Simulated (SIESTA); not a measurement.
**KTaO3: 7 runs along one coordinate**

System: KTaO3 (5 atoms in the cell).
Method: Kohn-Sham DFT of a periodic cell, PBEsol, PseudoDojo 0.4 standard, converted to PSML, no spin polarisation (SIESTA 5.4.2).

The 7 runs differ only in the geometry, by an even scaling of the cell at fixed fractional positions. The structure derives from an entry of the Crystallography Open Database.

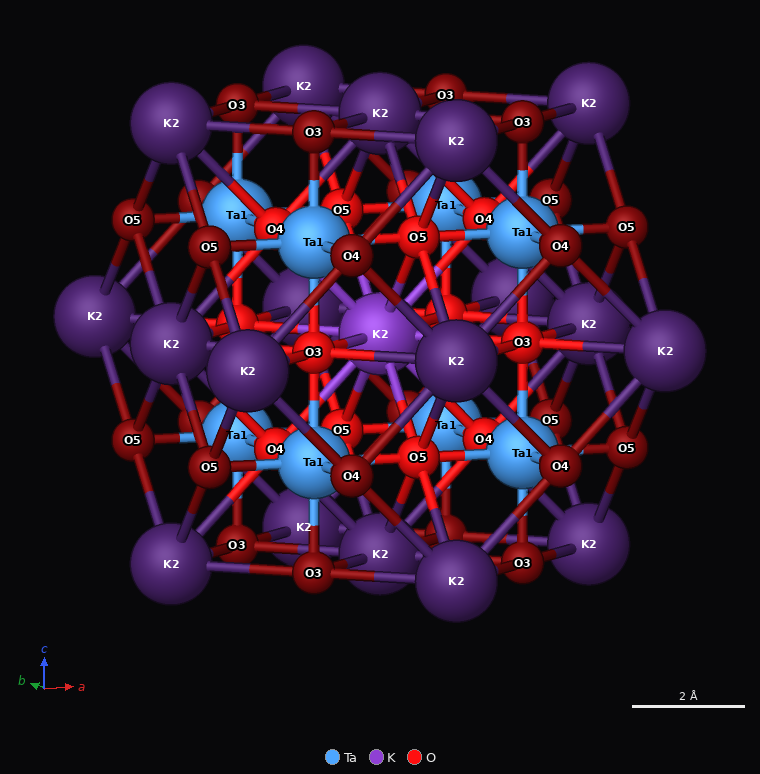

Figure 1. The structure of run 4 (ball-and-stick view of the cell of the calculation, seen at an oblique angle; neighbours outside the cell are drawn fainter; atoms are numbered from 1 in the order of the input).

### Input of run 4
```
SystemName                      KTaO3
SystemLabel                     KTaO3
NumberOfSpecies                 3
NumberOfAtoms                   5
%block ChemicalSpeciesLabel
  1  73 Ta
  2  19 K
  3   8 O
%endblock ChemicalSpeciesLabel

LatticeConstant                 1.0 Ang
%block LatticeVectors
     3.9883000000     0.0000000000     0.0000000000
     0.0000000000     3.9883000000     0.0000000000
     0.0000000000     0.0000000000     3.9883000000
%endblock LatticeVectors
AtomicCoordinatesFormat         Fractional
%block AtomicCoordinatesAndAtomicSpecies
     0.0000000000     0.0000000000     0.0000000000  1  Ta
     0.5000000000     0.5000000000     0.5000000000  2  K
     0.0000000000     0.0000000000     0.5000000000  3  O
     0.0000000000     0.5000000000     0.0000000000  3  O
     0.5000000000     0.0000000000     0.0000000000  3  O
%endblock AtomicCoordinatesAndAtomicSpecies

%block kgrid.MonkhorstPack
    7   0   0  0.0
    0   7   0  0.0
    0   0   7  0.0
%endblock kgrid.MonkhorstPack
XC.Functional                   GGA
XC.Authors                      PBEsol
PAO.BasisSize                   DZP
PAO.EnergyShift                 0.003 Ry
Mesh.Cutoff                     800 Ry
OccupationFunction              FD
ElectronicTemperature           0.05 eV
MaxSCFIterations                120
SCF.MustConverge                false
SCF.Mixer.Method                Pulay
SCF.Mixer.Weight                0.25
SCF.Mixer.History               8
SCF.DM.Tolerance                5.0e-05
SCF.H.Tolerance                 1.0e-03 eV
WriteForces                     true
Charge.Mulliken                 end
Charge.Hirshfeld                end
Charge.Voronoi                  end
SaveRho                         true
SaveElectrostaticPotential      true
%block PAO.Basis
  Ta 5
  n=5 0 2
    3.138 0.000
  n=6 0 2
    7.687 0.000
  n=5 1 2
    3.782 0.000
  n=6 1 1
    7.687
  n=5 2 2
    7.138 0.000
  K 5
  n=3 0 2
    3.889 0.000
  n=4 0 2
    9.500 0.000
  n=3 1 2
    4.612 0.000
  n=4 1 1
    9.500
  n=3 2 1
    7.000
%endblock PAO.Basis
```

Command:
```bash
siesta KTaO3.fdf > KTaO3.out 2>&1
```

Run 6 has the same physical settings and fractional positions; its lattice vectors (Å) are:
```
   4.040784    0.000000    0.000000
   0.000000    4.040784    0.000000
   0.000000    0.000000    4.040784
```

### Results, with one run withheld

| run | volume per atom (Å³) | free energy per atom, from the lowest run given (meV) | pressure (GPa) | gap on the mesh (eV) |
| --- | --- | --- | --- | --- |
| 1 | 11.927 | 41.88 | 16.52 | 2.05 |
| 2 | 12.180 | 20.10 | 11.08 | 2.02 |
| 3 | 12.434 | 6.43 | 6.29 | 1.98 |
| 4 | 12.688 | 0.00 | 1.94 | 1.94 |
| 5 | 12.942 | 0.03 | −1.92 | 1.91 |
| 6 | 13.196 | ? | ? | ? |
| 7 | 13.449 | 17.16 | −8.59 | 1.83 |

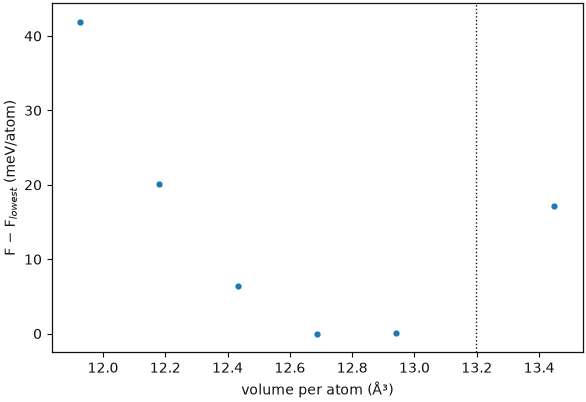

Figure 2. Free energy per atom of the runs given; the dotted line marks run 6.

Estimate the energy of run 6 from the others.

A cubic polynomial in V^(−2/3) (the Birch–Murnaghan form), fitted to the 6 runs given, misses them by at most 0.03 meV per atom. With x = V^(−2/3) − 0.18481 Å⁻², it reads F = 1.7178 + 2299.5 x + 5.3531e+05 x² + 6.707e+05 x³ (meV per atom). At run 6 it gives 6.00 meV per atom, and the run itself gives 5.95. The slope of the fit gives a pressure −dF/dV of −5.47 GPa there, and the run prints −5.50 GPa. The fit has its minimum at 12.810 Å³ per atom, where V d²F/dV² gives 197 GPa: the bulk modulus at this level, since symmetry fixes the shape and the positions. The gap on the mesh goes, without turning, from 2.05 eV in run 1 to 1.83 eV in run 7; run 6 has 1.87 eV. These are gaps of this functional on this mesh, which can miss the band edges; they aren't the measured gap.

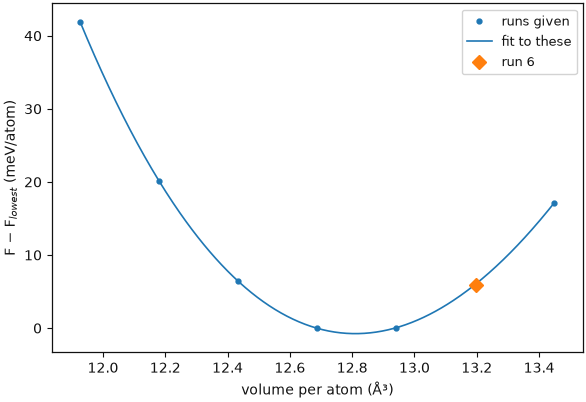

Figure 3. The fit and the withheld run.

### Some lines of the output (run 6)
```
[...]
outcell: Cell volume (Ang**3)        :     65.9776
stepf: Fermi-Dirac step function
siesta: Etot    =     -3924.565021
siesta: FreeEng =     -3924.565021
        iscf     Eharris(eV)        E_KS(eV)     FreeEng(eV)     dDmax    Ef(eV) dHmax(eV)
siesta: E_KS(eV) =            -3938.4140
siesta: E_KS - E_eggbox =     -3938.4140
siesta: Etot    =     -3938.413989
siesta: FreeEng =     -3938.413989
siesta:         Fermi =      -6.600721
siesta: Cell volume =         65.977643 Ang**3
    Orbital volume contribution        =           4.165310 eV
```

Notes: Points of doubt noted for this run: mulliken charges of long orbitals. Spin–orbit coupling is left out, which matters for Ta. With a small basis of atomic orbitals these values can differ much from converged plane-wave results.

Cost: 7 timed runs behind this (PBEsol single point; inputs of 5 atoms) needed 4.1 to 5.6 min of wall time each (median 4.7 min), on one thread of AMD EPYC 7R43 (Zen 3). The hosts were shared with other jobs.
